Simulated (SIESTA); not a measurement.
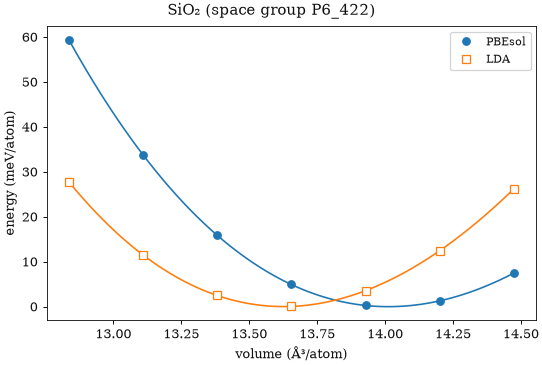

Figure. Energy against volume, with one curve for each functional, for SiO₂ (space group P6_422).

The fitted equilibrium volumes, smallest first, are LDA 13.626, PBEsol 14.012 Å³/atom. The fitted bulk moduli, smallest first, are PBEsol 166.2, LDA 176.0 GPa.

Computed with SIESTA 5.4.2: DFT in numerical atomic orbitals with pseudopotentials, no spin polarisation; energies at scaled volumes of the given cell, shape and fractions fixed, counted from the fit's minimum, third-order Birch-Murnaghan fit. All runs: no spin polarisation.

- k mesh: 4×4×4
- occupations: Fermi–Dirac
- smearing width: 0.05 eV
- potentials: PseudoDojo 0.4 standard, converted to PSML, two zetas on semicore shells

Caveats: mulliken charges mean little with such far-reaching orbitals; the atomic fractions, and in a volume scan the shape, are frozen while scaling, which makes layered, chain and framework solids too stiff.

Wall times with 9 atoms in the input: LDA single point (7 runs), 71 to 83 s each; PBEsol single point (7 runs), 79 to 95 s each; LDA equation of state, 8.9 min; PBEsol equation of state, 10 min. They ran on one thread of Arm Neoverse V2. Each time covers all that its run computed. The hosts were shared with other jobs.
